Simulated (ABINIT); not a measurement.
**Projected density-of-states run, with input and output: CoO (part 2 of 3)**

CoO (2 atoms in the cell); Kohn-Sham DFT of a periodic cell, LDA, DFT+U, JTH PAW PBE v2.0, spin-polarised (ABINIT 10.8.3); cutoff 707.5 eV, 6×6×6 k-mesh, fermi-dirac of 0.05 eV, collinear spins. The structure derives from a Materials Project entry.

Geometry of the input (Å; fractional positions):
```
1.6022  0.9250  2.5665
-1.6022  0.9250  2.5665
0.0000  -1.8501  2.5665
Co 0.9990  0.9990  0.9990
O  0.7510  0.7510  0.7510
```

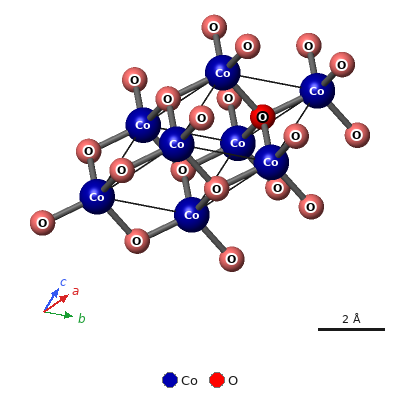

Fig. 1: The structure (ball-and-stick view of the cell of the calculation, seen at an oblique angle; neighbours outside the cell are drawn fainter).

What the program printed, continued:
```
                       1.000000  1.000000  1.000000  1.000000  1.000000  1.000000
                       1.000000  1.000000  1.000000  1.000000  1.000000  0.000000
                       0.000000  0.000000  0.000000  0.000000  0.000000  0.000000
                       0.000000  0.000000
                       1.000000  1.000000  1.000000  1.000000  1.000000  1.000000
                       1.000000  1.000000  1.000000  1.000000  1.000000  0.000000
                       0.000000  0.000000  0.000000  0.000000  0.000000  0.000000
                       0.000000  0.000000
                       1.000000  1.000000  1.000000  1.000000  1.000000  1.000000
                       1.000000  1.000000  1.000000  1.000000  1.000000  0.000000
                       0.000000  0.000000  0.000000  0.000000  0.000000  0.000000
                       0.000000  0.000000
                       1.000000  1.000000  1.000000  1.000000  1.000000  1.000000
                       1.000000  1.000000  1.000000  1.000000  1.000000  0.000000
                       0.000000  0.000000  0.000000  0.000000  0.000000  0.000000
                       0.000000  0.000000
                       1.000000  1.000000  1.000000  1.000000  1.000000  1.000000
                       1.000000  1.000000  1.000000  1.000000  1.000000  0.000000
                       0.000000  0.000000  0.000000  0.000000  0.000000  0.000000
                       0.000000  0.000000
                       1.000000  1.000000  1.000000  1.000000  1.000000  1.000000
                       1.000000  1.000000  1.000000  1.000000  1.000000  0.000000
                       0.000000  0.000000  0.000000  0.000000  0.000000  0.000000
                       0.000000  0.000000
                       1.000000  1.000000  1.000000  1.000000  1.000000  1.000000
                       1.000000  1.000000  1.000000  1.000000  1.000000  0.000000
                       0.000000  0.000000  0.000000  0.000000  0.000000  0.000000
                       0.000000  0.000000
                       1.000000  1.000000  1.000000  1.000000  1.000000  1.000000
                       1.000000  1.000000  1.000000  1.000000  1.000000  0.000000
                       0.000000  0.000000  0.000000  0.000000  0.000000  0.000000
                       0.000000  0.000000
                       1.000000  1.000000  1.000000  1.000000  1.000000  1.000000
                       1.000000  1.000000  1.000000  1.000000  1.000000  0.000000
                       0.000000  0.000000  0.000000  0.000000  0.000000  0.000000
                       0.000000  0.000000
                       prtocc : prtvol=0, do not print more k-points.
           occopt           3
        pawecutdg      4.80000000E+01 Hartree
           prtdos1          0
           prtdos2          3
        prtebands           0
           prteig           0
            prtwf           0
            rprim      5.0642377960E-01  2.9238390550E-01  8.1120071950E-01
                      -5.0642377960E-01  2.9238390550E-01  8.1120071950E-01
                       0.0000000000E+00 -5.8476781090E-01  8.1120071950E-01
          spgroup         160
           spinat      0.0000000000E+00  0.0000000000E+00  2.0000000000E+00
                       0.0000000000E+00  0.0000000000E+00  0.0000000000E+00
           tolvrs1     1.00000000E-09
           tolvrs2     0.00000000E+00
           tolwfr1     0.00000000E+00
           tolwfr2     1.00000000E-10
           tsmear      1.83746611E-03 Hartree
            typat      1  2
            upawu      2.20495933E-01  0.00000000E+00 Hartree
          usepawu           1
           useylm           1
                       outvars : Printing only first  50 k-points.
           xangst      1.8318452360E-17  3.1605615799E-10  7.6915463348E+00
                      -1.0542078397E-17  2.3760758258E-10  5.7824208344E+00
            xcart      3.4616858011E-17  5.9725957901E-10  1.4534916058E+01
                      -1.9921640969E-17  4.4901325651E-10  1.0927191722E+01
             xred      9.9897832000E-01  9.9897832000E-01  9.9897832000E-01
                       7.5102103000E-01  7.5102103000E-01  7.5102103000E-01
            znucl       27.00000    8.00000

================================================================================

 chkinp: Checking input parameters for consistency, jdtset=   1.

 chkinp: Checking input parameters for consistency, jdtset=   2.

================================================================================
== DATASET  1 ==================================================================

--- !DatasetInfo
iteration_state: {dtset: 1, }
dimensions: {natom: 2, nkpt: 32, mband: 16, nsppol: 2, nspinor: 1, nspden: 2, mpw: 983, }
cutoff_energies: {ecut:  26.0, pawecutdg:  48.0, }
electrons: {nelect:   2.30000000E+01, charge:   0.00000000E+00, occopt:   3.00000000E+00, tsmear:   1.83746611E-03, }
meta: {optdriver: 0, ionmov: 0, optcell: 0, iscf: 17, paral_kgb: 0, }
...

 Exchange-correlation functional for the present dataset will be:
  LDA: Perdew-Wang 92 LSD fit to Ceperley-Alder data - ixc=7
  J.P.Perdew and Y.Wang, PRB 45, 13244 (1992)

 Real(R)+Recip(G) space primitive vectors, cartesian coordinates (Bohr,Bohr^-1):
 R(1)=  3.0277567  1.7480761  4.8499271  G(1)=  0.1651388  0.0953429  0.0687296
 R(2)= -3.0277567  1.7480761  4.8499271  G(2)= -0.1651388  0.0953429  0.0687296
 R(3)=  0.0000000 -3.4961523  4.8499271  G(3)=  0.0000000 -0.1906858  0.0687296
 Unit cell volume ucvol=  1.5401669E+02 bohr^3
 Angles (23,13,12)=  6.08518234E+01  6.08518234E+01  6.08518234E+01 degrees

 Coarse grid specifications (used for wave-functions):

 getcut: wavevector=  0.0000  0.0000  0.0000  ngfft=  30  30  30
         ecut(hartree)=     26.000   => boxcut(ratio)=   2.18696

 Fine grid specifications (used for densities):

 getcut: wavevector=  0.0000  0.0000  0.0000  ngfft=  40  40  40
         ecut(hartree)=     48.000   => boxcut(ratio)=   2.14555

--- Pseudopotential description ------------------------------------------------
- pspini: atom type   1  psp file is ./Co.GGA_PBE-JTH.xml
 Pseudopotential format is: paw10
 basis_size (lnmax)=  6 (lmn_size= 18), orbitals=   0   0   1   1   2   2
 Spheres core radius: rc_sph= 2.10903434
 Shapefunction is SIN type: shapef(r)=[sin(pi*r/rshp)/(pi*r/rshp)]**2
 Radius for shape functions =  1.60384542
 Compensation charge density is not taken into account in XC energy/potential

- pspini: atom type   2  psp file is ./O.GGA_PBE-JTH.xml
 Pseudopotential format is: paw10
 basis_size (lnmax)=  4 (lmn_size=  8), orbitals=   0   0   1   1
 Spheres core radius: rc_sph= 1.41465230
 Shapefunction is SIN type: shapef(r)=[sin(pi*r/rshp)/(pi*r/rshp)]**2
 Radius for shape functions =  1.20231231
 Compensation charge density is not taken into account in XC energy/potential

   4.53385745E+02                                ecore*ucvol(ha*bohr**3)
--------------------------------------------------------------------------------

 ******************************************
 DFT+U Method used: FLL
 ******************************************

================================================================================

--- !BeginCycle
iteration_state: {dtset: 1, }
solver: {iscf: 17, nstep: 100, nline: 4, wfoptalg: 10, }
tolerances: {tolvrs: 1.00E-09, }
...

     iter   Etot(hartree)      deltaE(h)  residm     nres2   difmagsph maxmagsph
 ETOT  1  -158.92647472419    -1.589E+02 3.116E+01 3.059E+01 1.173E+00 1.173E+00
 ETOT  2  -162.44859749172    -3.522E+00 3.638E-01 4.543E+01 1.472E+00 2.645E+00
 ETOT  3  -162.44346059428     5.137E-03 2.424E-01 2.179E+01 1.726E-01 2.472E+00
 ETOT  4  -162.46656251385    -2.310E-02 4.005E-02 1.746E+01 1.333E-01 2.606E+00
 ETOT  5  -162.46543083925     1.132E-03 6.054E-01 1.672E+01 1.309E-02 2.619E+00
 ETOT  6  -162.46494464902     4.862E-04 1.014E-01 1.753E+01 5.357E-03 2.624E+00
 ETOT  7  -162.46735395203    -2.409E-03 2.306E-03 1.666E+01 2.475E-02 2.599E+00
 ETOT  8  -162.46083373969     6.520E-03 1.440E-03 1.554E+01 2.857E-02 2.628E+00
 ETOT  9  -162.45258098245     8.253E-03 1.023E-01 2.485E+00 8.310E-02 2.634E+00
 ETOT 10  -162.45450374191    -1.923E-03 2.315E-03 1.854E+00 3.270E-02 2.667E+00
 ETOT 11  -162.45084015412     3.664E-03 2.750E-02 1.665E+00 3.254E-02 2.700E+00
 ETOT 12  -162.45060292233     2.372E-04 9.467E-04 1.326E+00 4.726E-03 2.695E+00
 ETOT 13  -162.44979200469     8.109E-04 1.040E-03 1.375E+00 1.477E-02 2.705E+00
 ETOT 14  -162.45269210651    -2.900E-03 9.108E-03 9.159E-01 1.698E-02 2.688E+00
 ETOT 15  -162.45224670381     4.454E-04 1.990E-03 1.125E+00 1.171E-02 2.677E+00
 ETOT 16  -162.45570043397    -3.454E-03 3.018E-03 1.382E+00 6.353E-03 2.670E+00
 ETOT 17  -162.45945879229    -3.758E-03 1.273E-02 2.731E-01 3.722E-02 2.687E+00
 ETOT 18  -162.45797408974     1.485E-03 9.422E-03 2.304E-01 1.494E-02 2.680E+00
 ETOT 19  -162.45462181847     3.352E-03 2.209E-03 3.159E-01 3.832E-02 2.642E+00
 ETOT 20  -162.45443465138     1.872E-04 3.938E-04 3.472E-01 3.621E-03 2.644E+00
 ETOT 21  -162.45749480816    -3.060E-03 9.721E-04 2.028E-01 1.826E-02 2.663E+00
 ETOT 22  -162.45844891094    -9.541E-04 5.583E-04 8.286E-02 5.369E-03 2.662E+00
 ETOT 23  -162.45895103523    -5.021E-04 2.539E-04 4.128E-02 4.142E-03 2.666E+00
 ETOT 24  -162.45907672498    -1.257E-04 8.951E-04 1.794E-02 8.601E-03 2.674E+00
 ETOT 25  -162.45920840598    -1.317E-04 1.477E-03 6.219E-03 2.512E-03 2.677E+00
 ETOT 26  -162.45918702545     2.138E-05 8.559E-05 1.657E-03 1.501E-03 2.675E+00
 ETOT 27  -162.45920766636    -2.064E-05 1.558E-04 1.461E-03 7.201E-04 2.676E+00
 ETOT 28  -162.45920421688     3.449E-06 3.545E-06 1.414E-03 1.902E-04 2.676E+00
 ETOT 29  -162.45920447416    -2.573E-07 1.258E-05 1.314E-03 3.262E-04 2.675E+00
 ETOT 30  -162.45920208846     2.386E-06 7.699E-05 1.409E-03 1.773E-03 2.673E+00
 ETOT 31  -162.45921863944    -1.655E-05 7.813E-05 1.684E-03 5.608E-04 2.673E+00
 ETOT 32  -162.45922845973    -9.820E-06 1.788E-05 8.021E-04 2.637E-04 2.673E+00
 ETOT 33  -162.45923420273    -5.743E-06 1.301E-05 2.015E-04 4.514E-04 2.673E+00
 ETOT 34  -162.45923739070    -3.188E-06 8.370E-06 7.154E-05 2.949E-04 2.674E+00
 ETOT 35  -162.45923835588    -9.652E-07 4.398E-06 2.006E-05 2.949E-04 2.674E+00
 ETOT 36  -162.45923880534    -4.495E-07 6.415E-07 5.524E-06 2.074E-05 2.674E+00
 ETOT 37  -162.45923892137    -1.160E-07 4.244E-07 2.584E-06 3.082E-05 2.674E+00
 ETOT 38  -162.45923895352    -3.216E-08 1.246E-07 9.637E-07 1.527E-05 2.674E+00
 ETOT 39  -162.45923895565    -2.125E-09 1.186E-07 3.628E-07 3.763E-06 2.674E+00
 ETOT 40  -162.45923895495     7.017E-10 7.574E-08 3.469E-07 9.366E-06 2.674E+00
 ETOT 41  -162.45923895624    -1.291E-09 3.774E-08 2.795E-07 4.488E-06 2.674E+00
 ETOT 42  -162.45923895669    -4.533E-10 4.292E-08 3.351E-07 4.896E-06 2.674E+00
 ETOT 43  -162.45923895642     2.734E-10 4.959E-09 2.754E-07 1.073E-06 2.674E+00
 ETOT 44  -162.45923895202     4.400E-09 3.478E-08 2.761E-07 8.084E-06 2.674E+00
 ETOT 45  -162.45923895180     2.152E-10 6.643E-09 2.391E-07 4.289E-06 2.674E+00
 ETOT 46  -162.45923895186    -5.377E-11 1.018E-08 9.552E-08 1.150E-05 2.674E+00
 ETOT 47  -162.45923895207    -2.096E-10 1.071E-09 4.988E-08 5.145E-06 2.674E+00
 ETOT 48  -162.45923895225    -1.882E-10 4.631E-09 2.012E-08 2.073E-06 2.674E+00
 ETOT 49  -162.45923895236    -1.080E-10 4.107E-10 3.550E-09 5.379E-07 2.674E+00
 ETOT 50  -162.45923895242    -5.332E-11 1.278E-09 2.475E-10 2.592E-07 2.674E+00

 At SCF step   50       nres2   =  2.48E-10 < tolvrs=  1.00E-09 =>converged.

 Cartesian components of stress tensor (hartree/bohr^3)
  sigma(1 1)=  2.51970165E-05  sigma(3 2)= -7.86420301E-13
  sigma(2 2)=  2.51970177E-05  sigma(3 1)=  0.00000000E+00
  sigma(3 3)= -2.28805032E-04  sigma(2 1)=  0.00000000E+00

--- !ResultsGS
iteration_state: {dtset: 1, }
comment   : Summary of ground state results
lattice_vectors:
- [  3.0277567,   1.7480761,   4.8499271, ]
- [ -3.0277567,   1.7480761,   4.8499271, ]
- [  0.0000000,  -3.4961523,   4.8499271, ]
lattice_lengths: [   5.97870,    5.97870,    5.97870, ]
lattice_angles: [ 60.852,  60.852,  60.852, ] # degrees, (23, 13, 12)
lattice_volume:   1.5401669E+02
convergence: {deltae: -5.332E-11, res2:  2.475E-10, residm:  1.278E-09, diffor: null, }
etotal    :  -1.62459239E+02
entropy   :   0.00000000E+00
fermie    :   2.96359162E-01
cartesian_stress_tensor: # hartree/bohr^3
- [  2.51970165E-05,   0.00000000E+00,   0.00000000E+00, ]
- [  0.00000000E+00,   2.51970177E-05,  -7.86420301E-13, ]
- [  0.00000000E+00,  -7.86420301E-13,  -2.28805032E-04, ]
pressure_GPa:   1.7497E+00
xred      :
- [  9.9898E-01,   9.9898E-01,   9.9898E-01, Co]
- [  7.5102E-01,   7.5102E-01,   7.5102E-01,  O]
cartesian_forces: # hartree/bohr
- [  5.02649251E-19,   4.85556607E-19,   6.47089102E-03, ]
- [ -5.02649251E-19,  -4.85556607E-19,  -6.47089102E-03, ]
force_length_stats: {min:   6.47089102E-03, max:   6.47089102E-03, mean:   6.47089102E-03, }
...

 Integrated electronic and magnetization densities in atomic spheres:
 ------------------------------------------------------------------------------------------------------------
 Radius=ratsph(iatom), smearing ratsm=  0.0000. Diff(up-dn)=approximate z local magnetic moment.
    Atom    Radius    up_density   dn_density  Total(up+dn)  Diff(up-dn)
    1 Co   2.10903     9.034296     6.360389     15.394685     2.673907
    2  O   1.41465     2.405753     2.136542      4.542295     0.269211
 ------------------------------------------------------------------------------------------------------------
  Sum:                11.440049     8.496931     19.936980     2.943118
 Total magnetization (from the atomic spheres):                2.943118
 Total magnetization (exact up - dn):                          3.008917

 ---------- DFT+U DATA ---------------------------------------------------

 ====== For Atom     1, occupations for correlated orbitals. lpawu =   2

 Atom   1. Occ. for lpawu and for spin  1 =   4.77278
 Atom   1. Occ. for lpawu and for spin  2 =   2.09868
 => On atom   1,  local Mag. for lpawu is       -2.674101

 == Occupation matrix for correlated orbitals:

 Occupation matrix for spin  1
     0.95392    0.00000    0.00000    0.00133    0.00000
     0.00000    0.95504    0.00000    0.00000    0.00133
     0.00000    0.00000    0.95485    0.00000    0.00000
     0.00133    0.00000    0.00000    0.95504    0.00000
     0.00000    0.00133    0.00000    0.00000    0.95392

 Occupation matrix for spin  2
     0.48610    0.00000    0.00000    0.27745    0.00000
     0.00000    0.21872    0.00000    0.00000    0.27745
     0.00000    0.00000    0.68905    0.00000    0.00000
     0.27745    0.00000    0.00000    0.21872    0.00000
     0.00000    0.27745    0.00000    0.00000    0.48610

================================================================================

 ----iterations are completed or convergence reached----

 Mean square residual over all n,k,spin=   33.691E-12; max=  12.784E-10
 reduced coordinates (array xred) for    2 atoms
       0.998978320000      0.998978320000      0.998978320000
       0.751021030000      0.751021030000      0.751021030000
 rms dE/dt=  3.1387E-02; max dE/dt=  3.0904E-02; dE/dt below (all hartree)
    1      -0.031862917591     -0.031862917591     -0.031862917591
    2       0.030903781706      0.030903781706      0.030903781706

 cartesian coordinates (angstrom) at end:
    1      0.00000000000000     0.00000000031606     7.69154633482102
    2     -0.00000000000000     0.00000000023761     5.78242083438808

 cartesian forces (hartree/bohr) at end:
    1      0.00000000000000     0.00000000000000     0.00647089101523
    2     -0.00000000000000    -0.00000000000000    -0.00647089101523
 frms,max,avg= 3.7359707E-03 6.4708910E-03   0.000E+00  0.000E+00  9.888E-05 h/b
```

The command was `abinit run.abi > log 2>&1`.
